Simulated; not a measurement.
# CaSi2 (R-3m): a series of runs

Runs on CaSi2. Level: PBE. Tasks: single point.

Everything below comes from runs of the program. Logs are shortened: lines on timing, memory, paths and dates and some standing lists are left out, and cuts for length are marked.

### Step 1. The crystal as given

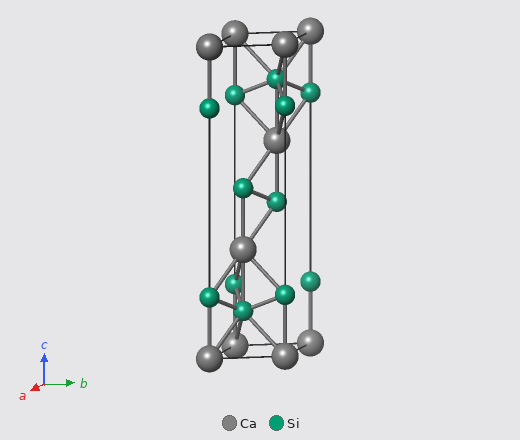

The structure, seen slightly off an axis (calcium grey, silicon teal).

The cell is a database's computed one.

### Step 2. Single point, PBE

input.yaml

```yaml
crystal:
  lattice:
    - [1.9191307342, 1.108010646, 5.2785132902]
    - [-1.9191307342, 1.108010646, 5.2785132902]
    - [0.0, -2.216021292, 5.2785132902]
  atoms:
    - { symbol: Ca, position: [0.0, 0.0, 0.0] }
    - { symbol: Si, position: [0.19683955, 0.19683955, 0.19683955] }
    - { symbol: Si, position: [0.80316045, 0.80316045, 0.80316045] }
hamiltonian:
  xc: pbe
  pseudopotentials: { kind: paw }
kpoints:
  mp_grid: { grid: [8, 8, 8] }
scf:
  occupations: { method: gaussian, width: 0.024 }
output:
  forces: true
  stress: true
  eigenvalues: true
```

Potentials or basis: built-in PAW.

Command:

```bash
$ dft run input.yaml --threads 2 --pin off --max-ram 5632MiB --backend cpu --events-out ev --progress --plain --runs-dir out
```

Standard output:

```text
Warning: RAYON_NUM_THREADS=2 ignored (pool sized by the plan → 2); use --threads N
basis.fft_grid_basis auto: the FFT boxes are laid along the combinations [[1, 0, -1], [0, 1, -1], [0, 0, 1]] of the cell's own vectors, 3.838, 3.838 and 5.725 Å long. The dense box has 27×27×40 points. Along the cell's own vectors, as sized, it would have 40×40×40, 2.19 times as many. Of the 12 symmetry operations that the crystal satisfies within crystal.symmetry.tolerance (time reversal apart; of a slab, those that keep its plane) the dense box along the cell's own vectors carries 12, and the one as laid loses 8 of those. basis.fft_grid_basis: typed keeps the cell's own vectors: state it where this run's energies or levels are differenced outside the engine with another run's, or held beside a run that keeps those vectors.
Engine: dft, x86_64-unknown-linux-gnu
Pseudopotentials: kind: paw
Pseudopotential: Ca, paw, valence charge 10, recommended cutoff 420 eV (normal), Ca.paw
Pseudopotential: Si, paw, valence charge 4, recommended cutoff 420 eV (normal), Si.paw
Functional definition: PBE
  parameter kappa = 0.804
  parameter beta = 0.06672455060314922
  exchange = pbe_x(kappa = kappa, mu = beta*pi^2/3)
  correlation = pbe_c(beta = beta)
Crystal: 3 atoms, lattice volume = 67.346 Å³
Basis set: ecut = 420 eV, 1325 PW (Γ), FFT grids on a1−a3, a2−a3, a3, exchange–correlation on 54×54×80 points (8 copies of the dense FFT grid, shifted against one another)
Bands: 13, of which v1, the nominal top of the filled ones, is band 9 counted from 1 (8 counted from 0)
Symmetry: 12 space group operations
Space group: R-3m (ITA 166), of the structure as read, at distance tolerance 4.1e-5 Å
k-points: 65 of 512
Non-local potential: Ca, projectors of the file, l = 0: 3, l = 1: 2, l = 2: 2
Non-local potential: Si, projectors of the file, l = 0: 2, l = 1: 2, l = 2: 2
PAW form: soft (Blöchl's): semilocal exchange-correlation on the pseudo side does not see the compensation charge
PAW one-centre angular grid: Ca, 110 points (default); XC on 64 Gauss nodes
PAW one-centre angular grid: Si, 110 points (default); XC on 64 Gauss nodes
Initial density: superposition of atomic densities (neutral atoms: chi_scale 0, normalization atom), corrected by the library's trained network
Initial wavefunctions: pseudopotential atomic-orbital guess
Functional: x = pbe(κ = 0.804, μ = 0.2195149727645171), c = pbe(β = 0.06672455060314922)
SCF iter   1: F=—  HF=-3089.628275 eV  |F-HF|=—  |Δ(HF+E_count)|=         —  Δρ=1.82e-3  dr2=4.79e-3  ethr=1.77e-3  ⟨swp⟩=7.9  Hψ=6376  notcnv=0
preconditioner: auto → none  [insulator: Δε(μ)=0.053 eV  Ē_g=6.890 eV  σ=0.024 eV  W_gap=0.57  n_scr=14 (ndim 8)  ℏωp=14.3 eV  f_vac=0.000  D(μ)=1.27/eV (n_scr^D=2)  ε∞_Penn≈5.3]
SCF iter   2: F=—  HF=-3089.628256 eV  |F-HF|=—  |Δ(HF+E_count)|=   1.89e-5  Δρ=1.01e-3  dr2=1.25e-3  ethr=2.66e-5  ⟨swp⟩=2.4  Hψ=1857  notcnv=0  defer=3
SCF iter   3: F=—  HF=-3089.628060 eV  |F-HF|=—  |Δ(HF+E_count)|=   1.96e-4  Δρ=4.97e-4  dr2=1.57e-4  ethr=6.95e-6  ⟨swp⟩=2.2  Hψ=1367  notcnv=0  defer=3
SCF iter   4: F=—  HF=-3089.628143 eV  |F-HF|=—  |Δ(HF+E_count)|=   8.31e-5  Δρ=1.08e-4  dr2=1.08e-5  ethr=8.75e-7  ⟨swp⟩=2.5  Hψ=1100  notcnv=0  defer=3
SCF iter   5: F=—  HF=-3089.628140 eV  |F-HF|=—  |Δ(HF+E_count)|=   2.86e-6  Δρ=1.75e-5  dr2=2.53e-7  ethr=5.99e-8  ⟨swp⟩=2.1  Hψ=1069  notcnv=0  defer=3
SCF iter   6: F=-3089.628140 eV  HF=-3089.628140 eV  |F-HF|=6.41e-9  |Δ(HF+E_count)|=   2.51e-7  Δρ=3.09e-6  dr2=1.15e-8  ethr=5.56e-10  ⟨swp⟩=5.7  Hψ=4096  notcnv=0
SCF 1 converged in 6 iterations: F = -3089.628140 eV  dr2 = 1.15e-8
SCF converged after 6 iterations
Free energy (F): -3089.628140 eV
Harris-Foulkes:  -3089.628140 eV  (|F-HF|=6.41e-9)
Internal energy: -3089.627817 eV  (E = F + TS)
E sigma→0 (E₀):  -3089.627979 eV
Entropy (-TS):   -0.000323 eV (-0.108 meV/atom)
Fermi energy:    7.370700 eV
--- Per-component energies (eV) ---
  E_band       = -127.754130
  E_kinetic    = 358.847555
  E_local      = -839.742595  (includes V_loc(G=0)·N_el)
  E_nonlocal   = 115.292282
  E_hartree    = 286.169486
  E_xc         = -247.991652
  E_vxc        = -265.203304  (∫ρ·V_xc dr)
  E_paw        = -1883.706072  (= ΣΔE_a)
  E_vpaw       = -69.284606  (= ΣTr[D̂ρ^β])
  E_aug_tail   = 0.000007  (compensation charges beyond the density's cutoff)
  E_ewald      = -878.496827
  E_smearing   = -0.000323  (= −TS)
  E_closure    = -0.000000  (closes the sum)
  Σ components = -3089.628140   (vs F -3089.628140, Δ=0.00e0)
--- Forces (eV/Å), atoms counted from 1 ---
  atom   1  Ca    -0.00000000    -0.00000000    -0.00000000
  atom   2  Si     0.00000000     0.00000000     0.12635587
  atom   3  Si     0.00000000    -0.00000000    -0.12635587
  max |Σ_I F_I| component: 4.63e-18 eV/Å
--- Stress (GPa, compression-positive) ---
        0.371477      -0.000000      -0.000000
       -0.000000       0.371477       0.000000
       -0.000000       0.000000       0.355109
  P = ⅓ Tr σ = 0.3660 GPa (3.660 kbar)
--- Band table (eV; the first three rows and the last of 65) ---
  k-point 0: bands = ["-33.7028", "-14.7447", "-14.6912", "-14.6912", "-3.8725", "3.0753", "4.9801", "6.3429", "6.3429", "9.2625", "10.2839", "10.2839", "10.2872"]
  k-point 1: bands = ["-33.7009", "-14.7411", "-14.7129", "-14.6962", "-3.6778", "3.0357", "5.2090", "5.2927", "6.0365", "9.4994", "9.8766", "10.0949", "10.7324"]
  k-point 2: bands = ["-33.6964", "-14.7647", "-14.7323", "-14.7081", "-3.1115", "2.4953", "4.1795", "5.4738", "5.8037", "8.4992", "9.1251", "10.4205", "10.4976"]
  k-point 64: bands = ["-33.7027", "-14.7570", "-14.6914", "-14.6914", "-3.5820", "1.4979", "6.6630", "6.6630", "7.7716", "8.7915", "9.0709", "9.0709", "9.9982"]
```

Run time: 1.7 s. Hardware: 2 threads of Intel Xeon Platinum 8259CL at 2.50GHz (Skylake/Cascade Lake), shared host; peak memory 0.4 GiB.

Results:

```
Free energy            : -3089.6281 eV
Pressure               : 0.4 GPa
Largest force          : 0.126 eV/Å
Band gap on the k mesh : none (metal or under the smearing width)
```

Forces in eV/Å, atoms in the order of the input:
```
Ca   0.000  0.000  0.000
Si   0.000  0.000  0.126
Si   0.000  0.000 -0.126
```

Levels at points of the mesh, in eV from the Fermi level:
| k point | band 7 | band 8 | band 9 | band 10 | band 11 | band 12 |
| --- | --- | --- | --- | --- | --- | --- |
| (0.00, 0.00, 0.00) | -2.39 | -1.03 | -1.03 | 1.89 | 2.91 | 2.91 |
| (0.00, 0.00, -0.50) | -2.48 | -2.45 | -1.78 | -0.02 | 0.75 | 3.53 |
| (0.00, -0.50, -0.50) | -3.39 | -2.28 | -1.84 | 0.01 | 2.22 | 3.08 |
| (-0.50, -0.50, -0.50) | -0.71 | -0.71 | 0.40 | 1.42 | 1.70 | 1.70 |

### Step 3. Single point, PBE

input.yaml: that of step 2 with these lines changed.

```diff
@@ -15,3 +15,3 @@
 scf:
-  occupations: { method: gaussian, width: 0.024 }
+  occupations: { method: gaussian, width: 0.025 }
 output:
@@ -20 +20,5 @@
   eigenvalues: true
+  write_density: true
+  write_potential: true
+  elf: true
+  volumetric_format: npy
```

Potentials or basis: built-in PAW.

Command:

```bash
$ dft run input.yaml --threads 2 --pin off --max-ram 5632MiB --backend cpu --events-out ev --progress --plain --runs-dir out
```

It took 2.1 s on 2 threads of Intel Xeon Platinum 8259CL at 2.50GHz (Skylake/Cascade Lake), shared host; peak memory 0.41 GiB.

It converged, with:

| Item | Value |
| --- | --- |
| Free energy | -3089.6282 eV |
| Pressure | 0.4 GPa |
| Largest force | 0.126 eV/Å |
| Band gap on the k mesh | none (metal or under the smearing width) |

Forces in eV/Å, atoms in the order of the input:
```
Ca   0.000  0.000  0.000
Si   0.000  0.000  0.126
Si   0.000  0.000 -0.126
```

Levels at points of the mesh, in eV from the Fermi level:
| k point | band 6 | band 7 | band 8 | band 9 | band 10 | band 11 | band 12 | band 13 |
| --- | --- | --- | --- | --- | --- | --- | --- | --- |
| (0.00, 0.00, 0.00) | -4.30 | -2.39 | -1.03 | -1.03 | 1.89 | 2.91 | 2.91 | 2.92 |
| (0.00, 0.00, -0.50) | -7.22 | -2.48 | -2.45 | -1.78 | -0.02 | 0.75 | 3.53 | 4.00 |
| (0.00, -0.50, -0.50) | -7.32 | -3.39 | -2.28 | -1.84 | 0.01 | 2.22 | 3.08 | 3.55 |
| (-0.50, -0.50, -0.50) | -5.87 | -0.71 | -0.71 | 0.40 | 1.42 | 1.70 | 1.70 | 2.63 |

Axes a, b and c in the maps are those of the conventional cell.

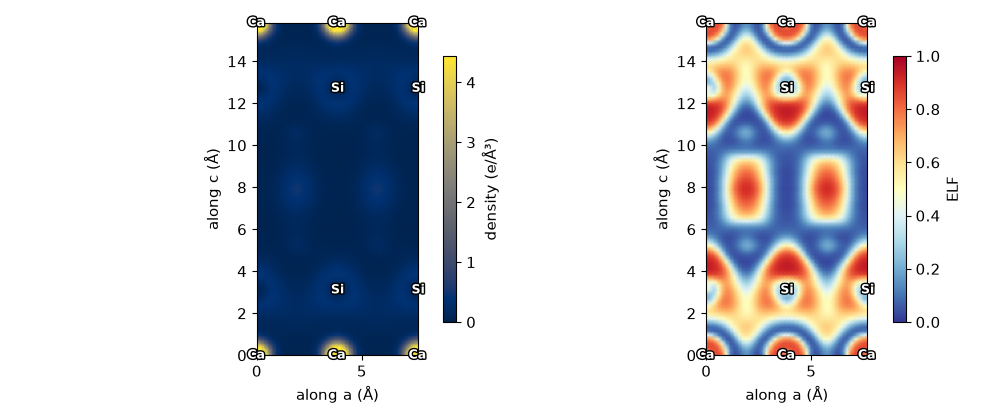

Density (left) and ELF (right) in the ac plane at y = 0.000 (fractional), which holds Ca and Si. Only atoms in the plane are labelled; the density scale stops at 4.44 e/Å³. Both are smooth PAW fields of the valence electrons: close to the nuclei they are not physical.

The highest ELF values outside the cores: 0.94 beside Si, off the lines to its neighbours, 1.1 Å from Si; 0.91 on the Si–Si line, 1.2 Å from Si.

### Step 4. Single point, PBE

input.yaml: that of step 3 with these lines changed.

```diff
@@ -15,3 +15,3 @@
 scf:
-  occupations: { method: gaussian, width: 0.025 }
+  occupations: { method: gaussian, width: 0.026 }
 output:
@@ -20,5 +20 @@
   eigenvalues: true
-  write_density: true
-  write_potential: true
-  elf: true
-  volumetric_format: npy
```

Command:

```bash
$ dft run input.yaml --threads 2 --pin off --max-ram 5632MiB --backend cpu --events-out ev --progress --plain --runs-dir out
```

It took 1.7 s on 2 threads of Intel Xeon Platinum 8259CL at 2.50GHz (Skylake/Cascade Lake), shared host; peak memory 0.4 GiB.

It converged, with:

```
Free energy            : -3089.6282 eV
Pressure               : 0.4 GPa
Largest force          : 0.126 eV/Å
Band gap on the k mesh : none (metal or under the smearing width)
```

Forces on the atoms (eV/Å):
```
Ca   0.000  0.000  0.000
Si   0.000  0.000  0.126
Si   0.000  0.000 -0.126
```

Levels at points of the mesh, in eV from the Fermi level:
```csv
k point,band 6,band 7,band 8,band 9,band 10,band 11,band 12,band 13
"(0.00, 0.00, 0.00)",-4.30,-2.39,-1.03,-1.03,1.89,2.91,2.91,2.92
"(0.00, 0.00, -0.50)",-7.22,-2.48,-2.45,-1.78,-0.02,0.75,3.53,4.00
"(0.00, -0.50, -0.50)",-7.32,-3.39,-2.28,-1.84,0.01,2.22,3.08,3.55
"(-0.50, -0.50, -0.50)",-5.87,-0.71,-0.71,0.40,1.42,1.70,1.70,2.63
```

### Step 5. Single point, PBE

input.yaml: that of step 4 with these lines changed.

```diff
@@ -15,3 +15,3 @@
 scf:
-  occupations: { method: gaussian, width: 0.026 }
+  occupations: { method: gaussian, width: 0.027 }
 output:
```

Command:

```bash
$ dft run input.yaml --threads 2 --pin off --max-ram 5632MiB --backend cpu --events-out ev --progress --plain --runs-dir out
```

Run time: 1.7 s. Hardware: 2 threads of Intel Xeon Platinum 8259CL at 2.50GHz (Skylake/Cascade Lake), shared host; peak memory 0.4 GiB.

It converged, with:

| Property | Result |
| --- | --- |
| Free energy | -3089.6282 eV |
| Pressure | 0.4 GPa |
| Largest force | 0.125 eV/Å |
| Band gap on the k mesh | none (metal or under the smearing width) |

Forces on the atoms (eV/Å):
```
Ca   0.000  0.000  0.000
Si   0.000  0.000  0.125
Si   0.000  0.000 -0.125
```

Levels at points of the mesh, in eV from the Fermi level:
| k point | band 5 | band 6 | band 7 | band 8 | band 9 | band 10 | band 11 | band 12 | band 13 |
| --- | --- | --- | --- | --- | --- | --- | --- | --- | --- |
| (0.00, 0.00, 0.00) | -11.24 | -4.30 | -2.39 | -1.03 | -1.03 | 1.89 | 2.91 | 2.91 | 2.92 |
| (0.00, 0.00, -0.50) | -8.95 | -7.22 | -2.48 | -2.45 | -1.78 | -0.02 | 0.75 | 3.53 | 4.00 |
| (0.00, -0.50, -0.50) | -8.74 | -7.32 | -3.39 | -2.28 | -1.84 | 0.01 | 2.22 | 3.08 | 3.55 |
| (-0.50, -0.50, -0.50) | -10.95 | -5.87 | -0.71 | -0.71 | 0.40 | 1.42 | 1.70 | 1.70 | 2.63 |

### Step 6. Single point, PBE

input.yaml: that of step 5 with these lines changed.

```diff
@@ -15,3 +15,3 @@
 scf:
-  occupations: { method: gaussian, width: 0.027 }
+  occupations: { method: gaussian, width: 0.028 }
 output:
```

Potentials or basis: built-in PAW.

Command:

```bash
$ dft run input.yaml --threads 2 --pin off --max-ram 5632MiB --backend cpu --events-out ev --progress --plain --runs-dir out
```

Standard output:

```text
Warning: RAYON_NUM_THREADS=2 ignored (pool sized by the plan → 2); use --threads N
basis.fft_grid_basis auto: the FFT boxes are laid along the combinations [[1, 0, -1], [0, 1, -1], [0, 0, 1]] of the cell's own vectors, 3.838, 3.838 and 5.725 Å long. The dense box has 27×27×40 points. Along the cell's own vectors, as sized, it would have 40×40×40, 2.19 times as many. Of the 12 symmetry operations that the crystal satisfies within crystal.symmetry.tolerance (time reversal apart; of a slab, those that keep its plane) the dense box along the cell's own vectors carries 12, and the one as laid loses 8 of those. basis.fft_grid_basis: typed keeps the cell's own vectors: state it where this run's energies or levels are differenced outside the engine with another run's, or held beside a run that keeps those vectors.
Engine: dft, x86_64-unknown-linux-gnu
Pseudopotentials: kind: paw
Pseudopotential: Ca, paw, valence charge 10, recommended cutoff 420 eV (normal), Ca.paw
Pseudopotential: Si, paw, valence charge 4, recommended cutoff 420 eV (normal), Si.paw
Functional definition: PBE
  parameter kappa = 0.804
  parameter beta = 0.06672455060314922
  exchange = pbe_x(kappa = kappa, mu = beta*pi^2/3)
  correlation = pbe_c(beta = beta)
Crystal: 3 atoms, lattice volume = 67.346 Å³
Basis set: ecut = 420 eV, 1325 PW (Γ), FFT grids on a1−a3, a2−a3, a3, exchange–correlation on 54×54×80 points (8 copies of the dense FFT grid, shifted against one another)
Bands: 13, of which v1, the nominal top of the filled ones, is band 9 counted from 1 (8 counted from 0)
Symmetry: 12 space group operations
Space group: R-3m (ITA 166), of the structure as read, at distance tolerance 4.1e-5 Å
k-points: 65 of 512
Non-local potential: Ca, projectors of the file, l = 0: 3, l = 1: 2, l = 2: 2
Non-local potential: Si, projectors of the file, l = 0: 2, l = 1: 2, l = 2: 2
PAW form: soft (Blöchl's): semilocal exchange-correlation on the pseudo side does not see the compensation charge
PAW one-centre angular grid: Ca, 110 points (default); XC on 64 Gauss nodes
PAW one-centre angular grid: Si, 110 points (default); XC on 64 Gauss nodes
Initial density: superposition of atomic densities (neutral atoms: chi_scale 0, normalization atom), corrected by the library's trained network
Initial wavefunctions: pseudopotential atomic-orbital guess
Functional: x = pbe(κ = 0.804, μ = 0.2195149727645171), c = pbe(β = 0.06672455060314922)
SCF iter   1: F=—  HF=-3089.628363 eV  |F-HF|=—  |Δ(HF+E_count)|=         —  Δρ=1.81e-3  dr2=4.79e-3  ethr=1.77e-3  ⟨swp⟩=7.8  Hψ=6364  notcnv=0
preconditioner: auto → none  [insulator: Δε(μ)=0.053 eV  Ē_g=6.890 eV  σ=0.028 eV  W_gap=0.58  n_scr=14 (ndim 8)  ℏωp=14.3 eV  f_vac=0.000  D(μ)=1.15/eV (n_scr^D=2)  ε∞_Penn≈5.3]
SCF iter   2: F=—  HF=-3089.628309 eV  |F-HF|=—  |Δ(HF+E_count)|=   5.38e-5  Δρ=1.01e-3  dr2=1.24e-3  ethr=2.66e-5  ⟨swp⟩=2.2  Hψ=1839  notcnv=0  defer=3
SCF iter   3: F=—  HF=-3089.628116 eV  |F-HF|=—  |Δ(HF+E_count)|=   1.92e-4  Δρ=4.97e-4  dr2=1.57e-4  ethr=6.87e-6  ⟨swp⟩=2.2  Hψ=1368  notcnv=0  defer=3
SCF iter   4: F=—  HF=-3089.628198 eV  |F-HF|=—  |Δ(HF+E_count)|=   8.20e-5  Δρ=1.08e-4  dr2=1.07e-5  ethr=8.73e-7  ⟨swp⟩=2.5  Hψ=1100  notcnv=0  defer=3
SCF iter   5: F=—  HF=-3089.628196 eV  |F-HF|=—  |Δ(HF+E_count)|=   2.48e-6  Δρ=1.75e-5  dr2=2.53e-7  ethr=5.92e-8  ⟨swp⟩=2.1  Hψ=1069  notcnv=0  defer=3
SCF iter   6: F=-3089.628196 eV  HF=-3089.628196 eV  |F-HF|=5.77e-9  |Δ(HF+E_count)|=   2.54e-7  Δρ=2.96e-6  dr2=1.07e-8  ethr=5.56e-10  ⟨swp⟩=5.7  Hψ=4113  notcnv=0
SCF 1 converged in 6 iterations: F = -3089.628196 eV  dr2 = 1.07e-8
SCF converged after 6 iterations
Free energy (F): -3089.628196 eV
Harris-Foulkes:  -3089.628196 eV  (|F-HF|=5.77e-9)
Internal energy: -3089.627791 eV  (E = F + TS)
E sigma→0 (E₀):  -3089.627993 eV
Entropy (-TS):   -0.000405 eV (-0.135 meV/atom)
Fermi energy:    7.371979 eV
--- Per-component energies (eV) ---
  E_band       = -127.755124
  E_kinetic    = 358.846760
  E_local      = -839.740766  (includes V_loc(G=0)·N_el)
  E_nonlocal   = 115.291983
  E_hartree    = 286.168262
  E_xc         = -247.991381
  E_vxc        = -265.202946  (∫ρ·V_xc dr)
  E_paw        = -1883.705828  (= ΣΔE_a)
  E_vpaw       = -69.284373  (= ΣTr[D̂ρ^β])
  E_aug_tail   = 0.000007  (compensation charges beyond the density's cutoff)
  E_ewald      = -878.496827
  E_smearing   = -0.000405  (= −TS)
  E_closure    = 0.000000  (closes the sum)
  Σ components = -3089.628196   (vs F -3089.628196, Δ=0.00e0)
--- Forces (eV/Å), atoms counted from 1 ---
  atom   1  Ca     0.00000000     0.00000000    -0.00000000
  atom   2  Si    -0.00000000     0.00000000     0.12467419
  atom   3  Si    -0.00000000    -0.00000000    -0.12467419
  max |Σ_I F_I| component: 2.78e-17 eV/Å
--- Stress (GPa, compression-positive) ---
        0.373649      -0.000000      -0.000000
       -0.000000       0.373649       0.000000
       -0.000000       0.000000       0.346392
  P = ⅓ Tr σ = 0.3646 GPa (3.646 kbar)
--- Band table (eV; the first three rows and the last of 65) ---
  k-point 0: bands = ["-33.7030", "-14.7448", "-14.6915", "-14.6915", "-3.8723", "3.0751", "4.9799", "6.3430", "6.3430", "9.2627", "10.2841", "10.2841", "10.2870"]
  k-point 1: bands = ["-33.7011", "-14.7412", "-14.7131", "-14.6964", "-3.6776", "3.0355", "5.2089", "5.2928", "6.0366", "9.4996", "9.8764", "10.0948", "10.7325"]
  k-point 2: bands = ["-33.6966", "-14.7649", "-14.7324", "-14.7084", "-3.1113", "2.4953", "4.1796", "5.4740", "5.8035", "8.4992", "9.1250", "10.4203", "10.4976"]
  k-point 64: bands = ["-33.7029", "-14.7571", "-14.6917", "-14.6917", "-3.5818", "1.4977", "6.6632", "6.6632", "7.7717", "8.7913", "9.0708", "9.0708", "9.9982"]
```

Run time: 1.6 s. Hardware: 2 threads of Intel Xeon Platinum 8259CL at 2.50GHz (Skylake/Cascade Lake), shared host; peak memory 0.38 GiB.

Results:

| Item | Value |
| --- | --- |
| Free energy | -3089.6282 eV |
| Pressure | 0.4 GPa |
| Largest force | 0.125 eV/Å |
| Band gap on the k mesh | none (metal or under the smearing width) |

Forces in eV/Å, atoms in the order of the input:
```
Ca   0.000  0.000  0.000
Si   0.000  0.000  0.125
Si   0.000  0.000 -0.125
```

Levels at points of the mesh, in eV from the Fermi level:
```tsv
k point	band 5	band 6	band 7	band 8	band 9	band 10	band 11	band 12	band 13
(0.00, 0.00, 0.00)	-11.24	-4.30	-2.39	-1.03	-1.03	1.89	2.91	2.91	2.91
(0.00, 0.00, -0.50)	-8.95	-7.22	-2.48	-2.45	-1.78	-0.02	0.75	3.53	4.00
(0.00, -0.50, -0.50)	-8.74	-7.32	-3.39	-2.28	-1.84	0.01	2.22	3.08	3.55
(-0.50, -0.50, -0.50)	-10.95	-5.87	-0.71	-0.71	0.40	1.42	1.70	1.70	2.63
```

### Step 7. Overview

| smearing | gap on the mesh (eV) | pressure (GPa) | largest force (eV/Å) |
| --- | --- | --- | --- |
| gaussian 0.024 eV | none | 0.4 | 0.13 |
| gaussian 0.025 eV | none | 0.4 | 0.13 |
| gaussian 0.026 eV | none | 0.4 | 0.13 |
| gaussian 0.027 eV | none | 0.4 | 0.13 |
| gaussian 0.028 eV | none | 0.4 | 0.12 |

Alike in all rows: task single point; level PBE; potentials or basis built-in PAW; no spin polarisation; cell as given; k mesh 8 × 8 × 8; cutoff (eV) 420.

Every run on the cell as given and a fine mesh finds a metal.

Absolute energies hang on the potentials; compare differences alone.
